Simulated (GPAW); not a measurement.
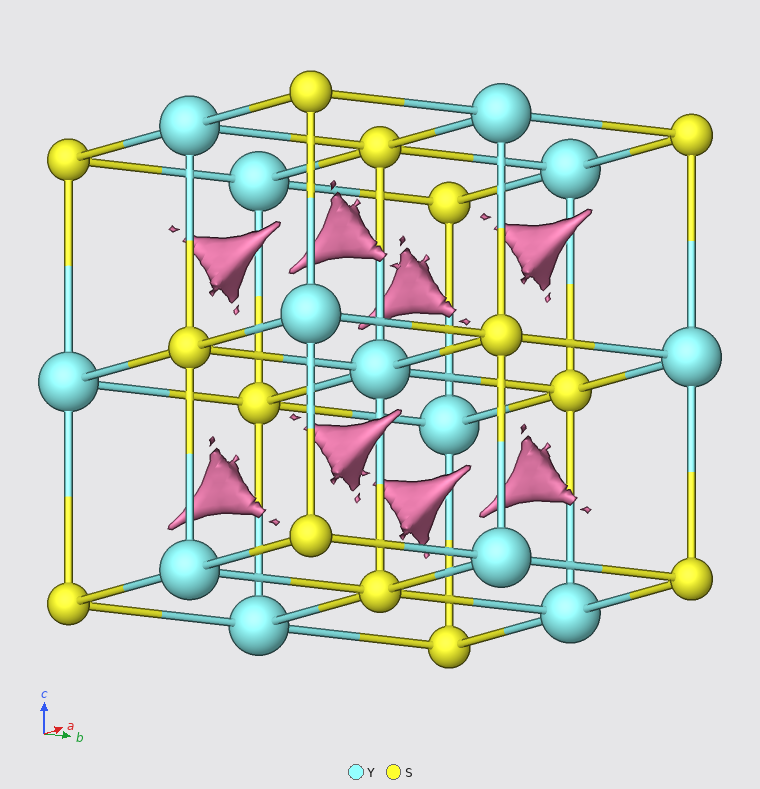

The pink surface encloses the points that the centre of a probe sphere of radius 0.25 Å can occupy in YS (Fm-3m, No. 225), computed on a grid of about 0.15 Å (1×1×1 cells shown, view from a free direction; pale faces close the region where the box cuts it).

Atoms are hard spheres with covalent radii (Cordero): Y 1.90 Å, S 1.05 Å.

The cell is taken from an entry of the Crystallography Open Database, as set up for an electronic-structure calculation.

```cif
data_structure
_symmetry_space_group_name_H-M 'Fm-3m'
_symmetry_Int_Tables_number 225
_cell_length_a 5.4873
_cell_length_b 5.4873
_cell_length_c 5.4873
_cell_angle_alpha 90.000
_cell_angle_beta 90.000
_cell_angle_gamma 90.000
_cell_volume 165.23
loop_
_atom_site_label
_atom_site_type_symbol
_atom_site_symmetry_multiplicity
_atom_site_Wyckoff_symbol
_atom_site_fract_x
_atom_site_fract_y
_atom_site_fract_z
_atom_site_occupancy
Y1 Y 4 b 0.50000 0.00000 0.00000 1
S1 S 4 a 0.00000 0.00000 0.00000 1
```

Is the space open to the probe made of pockets or channels?

Answer. They are isolated pockets that do not connect across cells.

What share of the cell can the probe's centre reach?

Answer. About 1.5 % of the volume (2.5 Å³ of 165.2 Å³).

Give the largest included and the largest free sphere.

Answer. The largest sphere that fits anywhere has a diameter of 0.95 Å; the largest that can travel through the crystal, about 0.3 Å.

How does the connectivity change as the probe shrinks?

Answer. Below a radius of about 0.17 Å the space forms a three-dimensional network. These are grid estimates, good to about 0.05 Å.

The PBE single point behind this (2 atoms in its input) took 18 s on one thread of Arm Neoverse V1. The host was shared with other jobs, which can slow a run.
